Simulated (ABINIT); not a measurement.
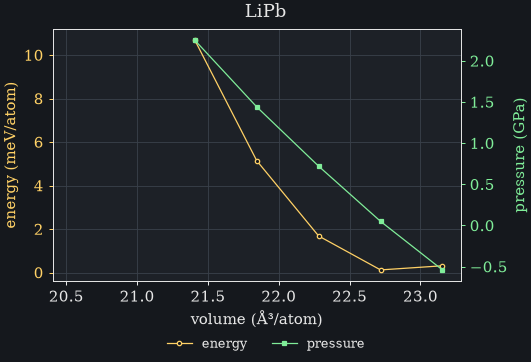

The plot gives the computed energy and pressure against volume for LiPb, space group Pm-3m (No. 221).

Cell as given: a = 3.522 Å, b = 3.522 Å, c = 3.522 Å, α = 90.00°, β = 90.00°, γ = 90.00°; 2 atoms.

Computed with ABINIT 10.8.3: plane-wave DFT, no spin polarisation; energies at scaled volumes of the given cell, shape and fractions fixed, counted from the fit's minimum, third-order Birch-Murnaghan fit. Level: PBE.

| setting | value |
| --- | --- |
| k mesh | 8×8×8 |
| occupations | Fermi–Dirac |
| smearing width | 0.05 eV |
| potentials | JTH PAW PBE v2.0 |
| wave cutoff | 598.7 eV |
| program settings | ecut fine grid 1197.3 eV |

The points at volume 20.53 Å³/atom and 20.97 Å³/atom are left out of the plot. What values does the calculation give there?

| volume (Å³/atom) | energy (meV/atom) | pressure (GPa) |
| --- | --- | --- |
| 20.53 | 29.01 | 4.13 |
| 20.97 | 18.56 | 3.14 |

Caveats: pressures at fixed basis lie under the slope of the energies; spin-orbit coupling left out, heavy elements.

The PBE equation of state behind this (2 atoms in its input) took 99 s of wall time on one thread of Arm Neoverse V2. The command was `abinit run.abi > log 2>&1`. The host was shared with other jobs.
